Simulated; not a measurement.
# Geometry relaxation of ZrO

ZrO (2 atoms in the cell), computed with DFT PBE, scalar-relativistic, plane waves, PAW, no spin polarisation.

The structure was made by swapping elements on the sites of another compound; it need not be a known phase. It belongs to a series of runs on one base structure; here: N -> O on all its sites, cell and atoms relaxed. Figures and captions count atoms from 1; the log counts them from 0 in places.

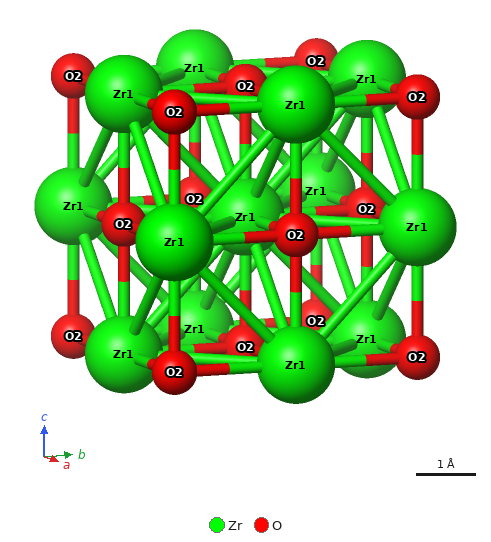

The structure as given in the input (ball-and-stick view of the cell 4 times as large as that of the calculation, set on its symmetry axes, seen slightly off an axis; atoms are numbered from 1 in the order of the input).

### Results in brief

| quantity | value |
| --- | --- |
| outcome | converged |
| space group (tolerance 0.01 Å) | Fm-3m (225) |
| electrons treated | 18 |
| free energy | −4753.3033 eV |
| Fermi energy | 18.306 eV |
| gap on the k-point mesh | none (metallic) |
| pressure | 0.16 GPa |
| final volume | 24.34 Å³ |
| largest force (length of the vector) at the end | under 0.001 eV/Å |
| final cell | a = 3.253 Å, b = 3.253 Å, c = 3.253 Å, α = 60.00°, β = 60.00°, γ = 60.00° |
| hardware | 1 thread of AMD EPYC (Zen 3), 32 GiB of memory available, shared host |
| wall time | 3.3 s |
| peak memory | 0.34 GiB |

### The input
```yaml
crystal:
  lattice:
    - [0.0, 2.2662015559, 2.2662015559]
    - [2.2662015559, 0.0, 2.2662015559]
    - [2.2662015559, 2.2662015559, 0.0]
  atoms:
    - { symbol: Zr, position: [0.5, 0.5, 0.5] }
    - { symbol: O, position: [0.0, 0.0, 0.0] }
basis:
  ecutwfc: 420
kpoints:
  mp_grid: { grid: [8, 8, 8] }
hamiltonian:
  xc: pbe
scf:
  occupations: { method: gaussian, width: 0.1 }
output:
  forces: true
  stress: true
  eigenvalues: true
relax:
  adjacent_minimum: "off"
  f_tol: 0.05
  max_steps: 60
  cell: { stress_tol: 0.5 }
```

Run as:
```bash
dft run input.yaml --threads 1 --pin off --max-ram 2560MiB --backend cpu --events-out ev --progress --plain --runs-dir out
```

### Output
```
Engine: dft, x86_64-unknown-linux-gnu
Pseudopotentials: kind: paw
Pseudopotential: Zr, paw, valence charge 12, recommended cutoff 420 eV (normal), Zr.paw
Pseudopotential: O, paw, valence charge 6, recommended cutoff 420 eV (normal), O.paw
Functional definition: PBE
  parameter kappa = 0.804
  parameter beta = 0.06672455060314922
  exchange = pbe_x(kappa = kappa, mu = beta*pi^2/3)
  correlation = pbe_c(beta = beta)
Crystal: 2 atoms, lattice volume = 23.277 Å³
Basis set: ecut = 420 eV, 459 PW (Γ), exchange–correlation on 48×48×48 points (8 copies of the dense FFT grid, shifted against one another)
Bands: 13, of which v1, the nominal top of the filled ones, is band 9 counted from 1 (8 counted from 0)
Symmetry: 48 space group operations
Space group: Fm-3m (ITA 225), of the structure as read, at distance tolerance 2.9e-5 Å
k-points: 29 of 512
Non-local potential: Zr, projectors of the file, l = 0: 3, l = 1: 2, l = 2: 2, l = 3: 2
Non-local potential: O, projectors of the file, l = 0: 2, l = 1: 2, l = 2: 1
PAW form: soft (Blöchl's): semilocal exchange-correlation on the pseudo side does not see the compensation charge
PAW one-centre angular grid: Zr, 590 points (default); XC on 64 Gauss nodes
PAW one-centre angular grid: O, 110 points (default); XC on 64 Gauss nodes
Initial density: superposition of atomic densities (neutral atoms: chi_scale 0, normalization atom), corrected by the library's trained network
Initial wavefunctions: pseudopotential atomic-orbital guess
Functional: x = pbe(κ = 0.804, μ = 0.2195149727645171), c = pbe(β = 0.06672455060314922)
SCF iter   1: F=—  HF=-4753.275093 eV  |F-HF|=—  |Δ(HF+E_count)|=         —  Δρ=5.03e-3  dr2=5.27e-3  ethr=1.77e-3  ⟨swp⟩=5.0  Hψ=1832  notcnv=0
preconditioner: auto → none  [metal: Δε(μ)=0.098 eV  Ē_g=19.004 eV  σ=0.100 eV  W_gap=0.48  n_scr=8 (ndim 8)  ℏωp=30.8 eV  f_vac=0.000  D(μ)=1.33/eV (n_scr^D=14)  sad-step TF]
SCF iter   2: F=—  HF=-4753.274378 eV  |F-HF|=—  |Δ(HF+E_count)|=   7.15e-4  Δρ=3.09e-3  dr2=2.30e-3  ethr=2.93e-5  ⟨swp⟩=1.0  Hψ=609  notcnv=0
SCF iter   3: F=—  HF=-4753.273977 eV  |F-HF|=—  |Δ(HF+E_count)|=   4.00e-4  Δρ=5.87e-4  dr2=5.62e-5  ethr=1.28e-5  ⟨swp⟩=2.1  Hψ=485  notcnv=0
SCF iter   4: F=—  HF=-4753.273950 eV  |F-HF|=—  |Δ(HF+E_count)|=   2.77e-5  Δρ=1.43e-4  dr2=1.84e-6  ethr=3.12e-7  ⟨swp⟩=2.1  Hψ=643  notcnv=0
SCF iter   5: F=—  HF=-4753.273950 eV  |F-HF|=—  |Δ(HF+E_count)|=   7.73e-7  Δρ=4.08e-5  dr2=2.52e-7  ethr=1.02e-8  ⟨swp⟩=2.0  Hψ=643  notcnv=0
SCF iter   6: F=-4753.273950 eV  HF=-4753.273950 eV  |F-HF|=7.75e-9  |Δ(HF+E_count)|=   6.94e-8  Δρ=8.73e-6  dr2=1.14e-8  ethr=5.56e-10  ⟨swp⟩=4.1  Hψ=1169  notcnv=0
SCF 1 converged in 6 iterations: F = -4753.273950 eV  dr2 = 1.14e-8
  greatest PAW one-centre occupation: 0.996 electrons in one spin orbital (limit 2), on the Zr atom at site 0 (counted from 0), in its partial waves of l = 0
relax step   1: F+E_penalty+E_count = -4753.27395028 eV  Δ(F+E_penalty+E_count) = +0.000e0 eV  max|allowed force component| = 1.480e-28 eV/Å  Δτ_max = 0.0000 Å  P = +9.170 GPa  Ω = 23.277 Å³  (6 SCF iters, dr2 threshold 1.00e-7 eV, accepted)
Crystal: 2 atoms, lattice volume = 24.501 Å³
Basis set: ecut = 420 eV, 531 PW (Γ), exchange–correlation on 48×48×48 points (8 copies of the dense FFT grid, shifted against one another)
Initial density: handed on by an earlier stage of this run
Initial wavefunctions: those handed on with the density
iter 1 solved again at ethr=9.01e-6 eV; its pass at ethr=3.10e-3 eV (dr2=1.62e-3 eV) is discarded
SCF iter   1: F=—  HF=-4753.297989 eV  |F-HF|=—  |Δ(HF+E_count)|=         —  Δρ=3.32e-3  dr2=1.45e-3  ethr=9.01e-6  ⟨swp⟩=1.0  Hψ=2387  notcnv=0
preconditioner: auto → none  [metal: Δε(μ)=0.062 eV  Ē_g=18.642 eV  σ=0.100 eV  W_gap=0.33  n_scr=8 (ndim 8)  ℏωp=30.0 eV  f_vac=0.000  D(μ)=1.31/eV (n_scr^D=14)]
SCF iter   2: F=—  HF=-4753.297706 eV  |F-HF|=—  |Δ(HF+E_count)|=   2.83e-4  Δρ=1.21e-3  dr2=1.59e-4  ethr=8.06e-6  ⟨swp⟩=2.5  Hψ=566  notcnv=0
SCF iter   3: F=—  HF=-4753.297727 eV  |F-HF|=—  |Δ(HF+E_count)|=   2.14e-5  Δρ=2.64e-4  dr2=6.65e-6  ethr=8.83e-7  ⟨swp⟩=2.3  Hψ=648  notcnv=0
iter 4 did not close the SCF: its close was put off for the readings that it lacked (scf_convergence_deferred on its scf_iter line)
SCF iter   4: F=-4753.297732 eV  HF=-4753.297732 eV  |F-HF|=3.47e-8  |Δ(HF+E_count)|=   4.95e-6  Δρ=2.47e-5  dr2=5.72e-8  ethr=3.70e-8  ⟨swp⟩=2.5  Hψ=653  notcnv=0
iter 5 did not close the SCF: its close was put off for the readings that it lacked (scf_convergence_deferred on its scf_iter line)
SCF iter   5: F=-4753.297732 eV  HF=-4753.297732 eV  |F-HF|=3.24e-10  |Δ(HF+E_count)|=   4.63e-8  Δρ=1.56e-6  dr2=4.40e-10  ethr=3.18e-10  ⟨swp⟩=2.8  Hψ=647  notcnv=0
SCF iter   6: F=-4753.297732 eV  HF=-4753.297732 eV  |F-HF|=6.37e-12  |Δ(HF+E_count)|=  1.31e-10  Δρ=3.01e-7  dr2=1.16e-11  ethr=2.44e-12  ⟨swp⟩=1.0  Hψ=1131  notcnv=0
SCF 2 converged in 6 iterations: F = -4753.297732 eV  dr2 = 1.16e-11
relax step   2: F+E_penalty+E_count = -4753.29773213 eV  Δ(F+E_penalty+E_count) = -2.378e-2 eV  max|allowed force component| = 8.875e-30 eV/Å  Δτ_max = 0.0000 Å  P = -1.332 GPa  Ω = 24.501 Å³  energy of the carried Pulay correction = -3.736e-3 eV  (6 SCF iters, dr2 threshold 2.00e-7 eV, accepted)
Crystal: 2 atoms, lattice volume = 24.339 Å³
iter 1 solved again at ethr=1.48e-7 eV; its pass at ethr=3.10e-3 eV (dr2=2.67e-5 eV) is discarded
SCF iter   1: F=—  HF=-4753.298974 eV  |F-HF|=—  |Δ(HF+E_count)|=         —  Δρ=4.08e-4  dr2=2.44e-5  ethr=1.48e-7  ⟨swp⟩=2.0  Hψ=2354  notcnv=0
preconditioner: auto → none  [metal: Δε(μ)=0.065 eV  Ē_g=18.711 eV  σ=0.100 eV  W_gap=0.35  n_scr=8 (ndim 8)  ℏωp=30.1 eV  f_vac=0.000  D(μ)=1.35/eV (n_scr^D=14)]
SCF iter   2: F=—  HF=-4753.298962 eV  |F-HF|=—  |Δ(HF+E_count)|=   1.22e-5  Δρ=1.74e-4  dr2=3.68e-6  ethr=1.36e-7  ⟨swp⟩=2.8  Hψ=624  notcnv=0
iter 3 did not close the SCF: its close was put off for the readings that it lacked (scf_convergence_deferred on its scf_iter line)
SCF iter   3: F=-4753.298962 eV  HF=-4753.298962 eV  |F-HF|=4.50e-8  |Δ(HF+E_count)|=   3.07e-7  Δρ=2.99e-5  dr2=9.31e-8  ethr=2.04e-8  ⟨swp⟩=2.6  Hψ=605  notcnv=0
iter 4 did not close the SCF: its close was put off for the readings that it lacked (scf_convergence_deferred on its scf_iter line)
SCF iter   4: F=-4753.298962 eV  HF=-4753.298962 eV  |F-HF|=9.58e-10  |Δ(HF+E_count)|=   5.42e-8  Δρ=3.70e-6  dr2=1.07e-9  ethr=5.17e-10  ⟨swp⟩=2.8  Hψ=654  notcnv=0
iter 5 did not close the SCF: its close was put off for the readings that it lacked (scf_convergence_deferred on its scf_iter line)
SCF iter   5: F=-4753.298962 eV  HF=-4753.298962 eV  |F-HF|=3.37e-11  |Δ(HF+E_count)|=   1.01e-9  Δρ=4.91e-7  dr2=4.79e-11  ethr=5.92e-12  ⟨swp⟩=2.9  Hψ=648  notcnv=0
SCF iter   6: F=-4753.298962 eV  HF=-4753.298962 eV  |F-HF|=1.82e-12  |Δ(HF+E_count)|=  4.55e-12  Δρ=2.45e-8  dr2=7.96e-14  ethr=1.00e-12  ⟨swp⟩=1.0  Hψ=900  notcnv=0
SCF 3 converged in 6 iterations: F = -4753.298962 eV  dr2 = 7.96e-14
relax step   3: F+E_penalty+E_count = -4753.29896186 eV  Δ(F+E_penalty+E_count) = -1.230e-3 eV  max|allowed force component| = 5.851e-29 eV/Å  Δτ_max = 0.0000 Å  P = -0.135 GPa  Ω = 24.339 Å³  energy of the carried Pulay correction = -3.252e-3 eV  (6 SCF iters, dr2 threshold 2.00e-7 eV, accepted)
Initial wavefunctions: pseudopotential atomic-orbital guess (no wavefunctions were taken with the density)
iter 1 solved again at ethr=5.38e-8 eV; its pass at ethr=3.10e-3 eV (dr2=9.69e-6 eV) is discarded
SCF iter   1: F=—  HF=-4753.303293 eV  |F-HF|=—  |Δ(HF+E_count)|=         —  Δρ=4.32e-4  dr2=6.24e-6  ethr=5.38e-8  ⟨swp⟩=3.1  Hψ=2877  notcnv=0
preconditioner: auto → none  [metal: Δε(μ)=0.064 eV  Ē_g=18.711 eV  σ=0.100 eV  W_gap=0.35  n_scr=8 (ndim 8)  ℏωp=30.1 eV  f_vac=0.000  D(μ)=1.35/eV (n_scr^D=14)]
SCF iter   2: F=—  HF=-4753.303303 eV  |F-HF|=—  |Δ(HF+E_count)|=   1.07e-5  Δρ=1.94e-4  dr2=9.54e-7  ethr=3.47e-8  ⟨swp⟩=2.0  Hψ=491  notcnv=0
SCF iter   3: F=—  HF=-4753.303308 eV  |F-HF|=—  |Δ(HF+E_count)|=   4.93e-6  Δρ=3.48e-5  dr2=3.07e-8  ethr=5.30e-9  ⟨swp⟩=2.0  Hψ=493  notcnv=0
iter 4 did not close the SCF: its close was put off for the readings that it lacked (scf_convergence_deferred on its scf_iter line)
SCF iter   4: F=-4753.303308 eV  HF=-4753.303308 eV  |F-HF|=4.87e-10  |Δ(HF+E_count)|=   2.30e-7  Δρ=2.45e-6  dr2=5.32e-10  ethr=1.70e-10  ⟨swp⟩=2.0  Hψ=529  notcnv=0
iter 5 did not close the SCF: its close was put off for the readings that it lacked (scf_convergence_deferred on its scf_iter line)
SCF iter   5: F=-4753.303308 eV  HF=-4753.303308 eV  |F-HF|=1.46e-11  |Δ(HF+E_count)|=  5.91e-10  Δρ=5.39e-7  dr2=3.27e-11  ethr=2.95e-12  ⟨swp⟩=2.3  Hψ=632  notcnv=0
SCF iter   6: F=-4753.303308 eV  HF=-4753.303308 eV  |F-HF|=2.73e-12  |Δ(HF+E_count)|=  2.36e-11  Δρ=2.58e-8  dr2=5.48e-14  ethr=1.00e-12  ⟨swp⟩=2.0  Hψ=1037  notcnv=0
SCF 4 converged in 6 iterations: F = -4753.303308 eV  dr2 = 5.48e-14
relax step   4: F+E_penalty+E_count = -4753.30330838 eV  Δ(F+E_penalty+E_count) = -4.347e-3 eV  max|allowed force component| = 4.944e-29 eV/Å  Δτ_max = 0.0000 Å  P = +0.155 GPa  Ω = 24.339 Å³  stress off target by 1.55e-1 GPa  SCF on the basis re-selected at this cell (its energy is not comparable with the rows above)  (6 SCF iters)
```

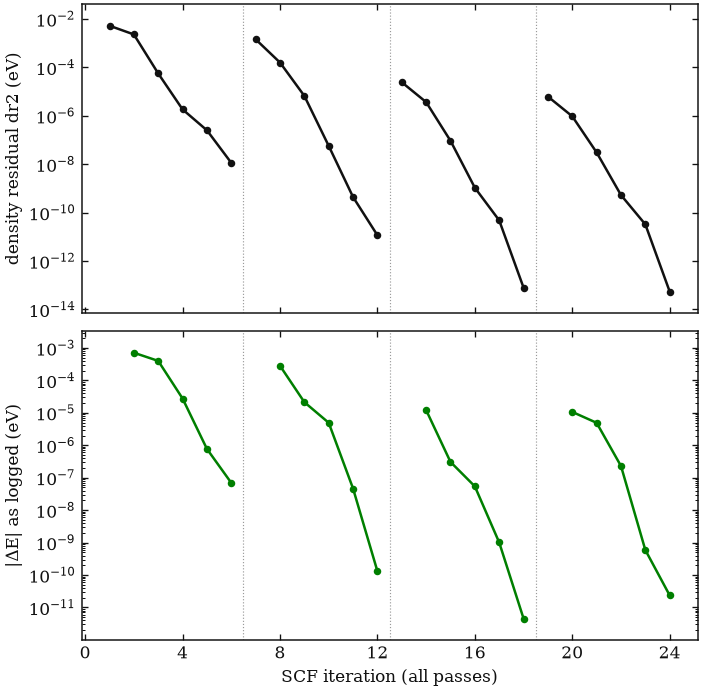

Convergence of the self-consistent field: density residual dr2 and size of the energy change against the SCF iteration. The dotted lines part the SCF passes of the relaxation: geometry steps, rejected trials and re-solves on a re-selected basis. The passes take 6, 6, 6 and 6 iterations.

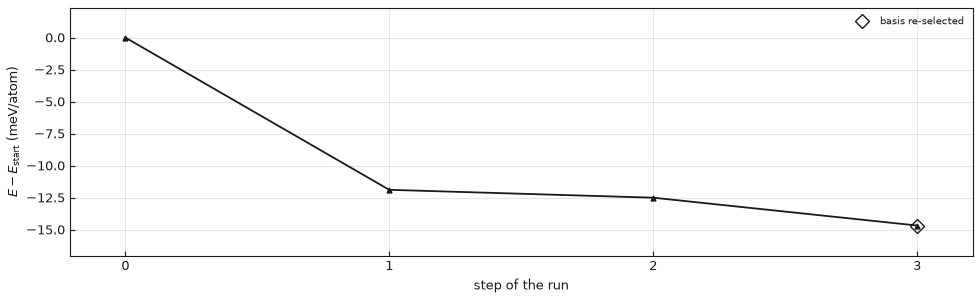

Progress of the relaxation, step by step (the first geometry is step 0 here and step 1 in the log).

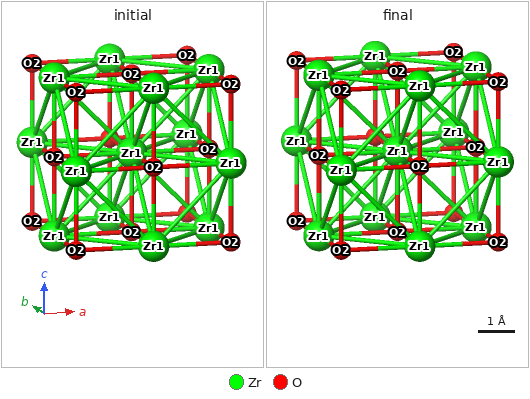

Before (left) and after (right) the relaxation, at one scale (ball-and-stick view of the cell 4 times as large as that of the calculation, set on its symmetry axes, seen slightly off an axis). After 2 geometry steps the energy has fallen by 12.5 meV per atom. All forces vanish by symmetry, so only the cell relaxes. Pressure: 9.17 GPa at the start and 0.16 GPa at the end. No atom moves by more than 0.005 Å relative to the cell. Cell: a = b = c 4.532 → 4.600 Å (+1.5 %). Volume +4.6 %. Distances before and after: Zr1–Zr1 3.205 → 3.253 Å, Zr1–O2 2.266 → 2.300 Å. The space group stays Fm-3m (No. 225). A last SCF at the same geometry on a re-selected plane-wave basis shifts the energy by −2.2 meV per atom. (Atoms are counted from 1 in the order of the input.)

```
basis re-selected at this cell: Δ(F+E_penalty+E_count) = -4.347e-3 eV, ΔP = +0.291 GPa vs the last step (what re-selecting the basis moved, of the pressure what is left beyond the Pulay correction that the steps carried, after the strain that the cell walked since its last selection, with what the two solves' SCF thresholds leave and, on support functions, any second-order correction that the steps lacked; it is no measure of the basis error at this ecutwfc). This SCF's stress stands 1.55e-1 GPa from its target on what of the cell is left free (relax.cell.stress_tol is 5.00e-1 GPa) and its largest allowed force component is 4.94e-29 eV/Å (relax.f_tol is 5.00e-2 eV/Å): within both
SCF converged after 6 iterations
Free energy (F): -4753.303308 eV
Harris-Foulkes:  -4753.303308 eV  (|F-HF|=2.73e-12)
Internal energy: -4753.296540 eV  (E = F + TS)
E sigma→0 (E₀):  -4753.299924 eV
Entropy (-TS):   -0.006768 eV (-3.384 meV/atom)
Fermi energy:    18.306112 eV
--- Per-component energies (eV) ---
  E_band       = -31.116789
  E_kinetic    = 513.054575
  E_local      = -746.661826  (includes V_loc(G=0)·N_el)
  E_nonlocal   = 127.637213
  E_hartree    = 239.169668
  E_xc         = -237.302703
  E_vxc        = -287.754393  (∫ρ·V_xc dr)
  E_paw        = -3111.982050  (= ΣΔE_a)
  E_vpaw       = -115.734159  (= ΣTr[D̂ρ^β])
  E_aug_tail   = 0.002469  (compensation charges beyond the density's cutoff)
  E_ewald      = -1537.213886
  E_smearing   = -0.006768  (= −TS)
  E_closure    = 0.000000  (closes the sum)
  Σ components = -4753.303308   (vs F -4753.303308, Δ=0.00e0)
--- Forces (eV/Å), atoms counted from 1 ---
  atom   1  Zr     0.00000000     0.00000000    -0.00000000
  atom   2  O     -0.00000000    -0.00000000    -0.00000000
  max |Σ_I F_I| component: 8.62e-29 eV/Å
--- Stress (GPa, compression-positive) ---
        0.155346      -0.000000      -0.000000
       -0.000000       0.155346      -0.000000
       -0.000000      -0.000000       0.155346
  P = ⅓ Tr σ = 0.1553 GPa (1.553 kbar)
--- Band table (eV; the first three rows and the last of 29) ---
  k-point 0: bands = ["-31.9656", "-9.6122", "-9.6122", "-9.6122", "-3.5063", "12.2782", "12.2782", "12.2782", "17.2094", "17.2094", "17.2094", "17.4974", "19.2532"]
  k-point 1: bands = ["-31.9454", "-9.8387", "-9.6252", "-9.6252", "-3.2639", "11.5785", "11.8935", "11.8935", "17.2465", "17.5702", "17.5702", "18.3276", "19.8961"]
  k-point 2: bands = ["-31.8964", "-10.3295", "-9.6565", "-9.6565", "-2.7316", "10.2924", "11.1427", "11.1427", "17.5978", "18.5264", "18.5264", "19.9961", "21.3706"]
  k-point 28: bands = ["-31.7819", "-10.2422", "-10.2422", "-10.1052", "-2.8587", "10.4513", "11.2090", "11.2090", "17.7161", "17.7161", "20.7000", "22.0438", "22.9311"]
--- Relaxed structure (3 steps of the walk, 3 accepted, 1 SCFs on fresh bases) ---
  F+E_penalty+E_count = -4753.30330838 eV   max|allowed force component| = 4.944e-29 eV/Å   (the final SCF, on the basis selected at the relaxed cell)
  cell:  # Å, volume = 24.3387 Å³
    - [-7.897826650988163e-34, 2.300149075470856, 2.300149075470856]
    - [2.300149075470856, 0.0, 2.300149075470856]
    - [2.300149075470856, 2.300149075470856, 8.407363854277723e-34]
  atoms:
    - { symbol: Zr, position: [0.49999999999999994, 0.49999999999999994, 0.49999999999999994] }
    - { symbol: O, position: [1.1614607934923457e-33, -1.274774041637941e-33, -8.21521049055558e-34] }
```

### Trajectory as extended XYZ (Å, eV, eV/Å), 4 frames, from step=1 to step=4
```
2
Lattice="0.0000 2.2662 2.2662 2.2662 0.0000 2.2662 2.2662 2.2662 0.0000" Properties=species:S:1:pos:R:3:forces:R:3 step=1 energy=-4753.27395 pressure_GPa=9.17
Zr    2.2662    2.2662    2.2662    0.0000   0.0000   0.0000
O     0.0000    0.0000    0.0000    0.0000   0.0000   0.0000
2
Lattice="0.0000 2.3053 2.3053 2.3053 0.0000 2.3053 2.3053 2.3053 0.0000" Properties=species:S:1:pos:R:3:forces:R:3 step=2 energy=-4753.29773 pressure_GPa=-1.33
Zr    2.3053    2.3053    2.3053    0.0000   0.0000   0.0000
O     0.0000    0.0000    0.0000    0.0000   0.0000   0.0000
2
Lattice="0.0000 2.3001 2.3001 2.3001 0.0000 2.3001 2.3001 2.3001 0.0000" Properties=species:S:1:pos:R:3:forces:R:3 step=3 energy=-4753.29896 pressure_GPa=-0.14
Zr    2.3001    2.3001    2.3001    0.0000   0.0000   0.0000
O     0.0000    0.0000    0.0000    0.0000   0.0000   0.0000
2
Lattice="0.0000 2.3001 2.3001 2.3001 0.0000 2.3001 2.3001 2.3001 0.0000" Properties=species:S:1:pos:R:3:forces:R:3 step=4 energy=-4753.30331 pressure_GPa=0.16
Zr    2.3001    2.3001    2.3001    0.0000   0.0000   0.0000
O     0.0000    0.0000    0.0000    0.0000   0.0000   0.0000
```
